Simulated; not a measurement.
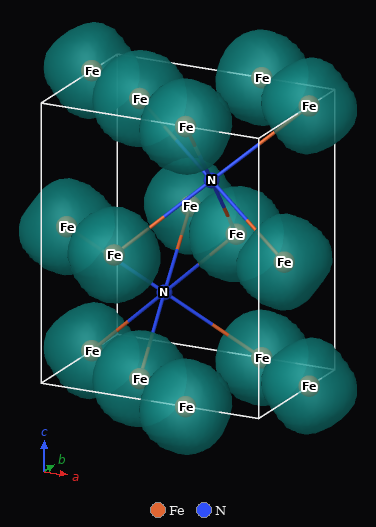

*Fe$_{3}$N. Isosurface of the magnetisation density (up minus down) at +0.3 e/Å³ (teal), seen slightly off an axis. Sticks mark near contacts.*

Space group P6₃22; computed pressure about −17 GPa in this cell; spin-polarised.

Level of theory: DFT PBEsol, scalar-relativistic, plane waves, PAW.

```xyz
8
Lattice="4.7160 0.0000 0.0000 -2.3580 4.0842 0.0000 0.0000 0.0000 4.3940" Properties=species:S:1:pos:R:3 pbc="T T T"
Fe   -1.5663    2.7129    0.0000
Fe    0.7917    1.3713    0.0000
Fe    3.1326    0.0000    0.0000
Fe    1.5834    0.0000    2.1970
Fe    1.5663    2.7129    2.1970
Fe   -0.7917    1.3713    2.1970
N     0.0000    2.7228    1.0985
N     2.3580    1.3614    3.2955
```

Where is the spin, and how is it ordered?

The largest spin moments sit on Fe: +2.0 μB (×6) in one cell of 8 atoms, with smaller moments on other sites: N (up to −0.06 μB): parallel moments (a ferromagnetic arrangement) in this solution. The cell of the calculation (8 atoms) carries 12.5 μB of net spin moment.

Cost: the PBEsol relaxation behind this (8 atoms in its input) took 4.4 min (wall time) on 2 threads of Arm Neoverse V2, with a peak memory of 1 GiB. The host was shared, so the time is rough. The program was a development build.
